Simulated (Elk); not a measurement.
## Single-point calculation of PtSe₂

System: PtSe₂ (3 atoms in the cell).
Method: DFT, PBEsol, all-electron APW+lo, Dirac cores, scalar-relativistic bands; ground state (Elk 11.2.3 (patched build)).

The structure derives from an entry of the Crystallography Open Database.

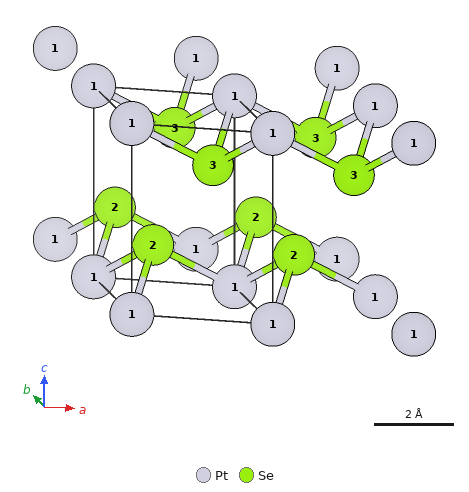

*The input geometry (ball-and-stick view of the cell of the calculation, repeated 2 × 2 × 1, seen slightly off an axis; atoms are numbered from 1 in the order of the input).*

Input file (elk.in):
```
tasks
  0

xctype
  22

rgkmax
  high

gmaxvr
  14.0

lmaxapw
  9

lmaxo
  7

lmaxi
  2

nrmtscf
  1.5

lradstp
  4

nempty
  5

epspot
  1e-06

epsengy
  0.0001

maxscl
  80

swidth
  0.001

sppath
  './'

avec
  7.03734008811 0.00000000000 0.00000000000
  -3.51867004405 6.09451529138 0.00000000000
  0.00000000000 0.00000000000 9.56579364286

atoms
  2
  'Pt.in'
  1
  0.000000000000 0.000000000000 0.000000000000   0.000 0.000 0.000
  'Se.in'
  2
  0.333333333333 0.666666666667 0.250000000000   0.000 0.000 0.000
  0.666666666667 0.333333333333 0.750000000000   0.000 0.000 0.000

ngridk
  8 8 6
```

Run as:
```bash
OMP_NUM_THREADS=2 elk
```

Standard output:
```
┌─────────────────────────────────┐
│ Elk code version 11.2.3 started │
└─────────────────────────────────┘

Error(readinput): error reading from elk.in
Problem occurred in 'rgkmax' block
Check input convention in manual
```

What the run reported:

```csv
quantity,value
outcome,refused by the program
space group (tolerance 0.01 Å),P-3m1 (164)
hardware,"2 threads of Arm Neoverse V1, 24 GiB of memory available, shared host"
```

Diagnosis:

Some settings of this run were drawn to be unusual or wrong. The program refused the input: “Error(readinput): error reading from elk.in Problem occurred in 'rgkmax' block Check input convention in manual”

Run time: the Elk run behind this (3 atoms in its input) lasted 0.01 s of wall time on 2 threads of Arm Neoverse V1. The machine was shared with other jobs.
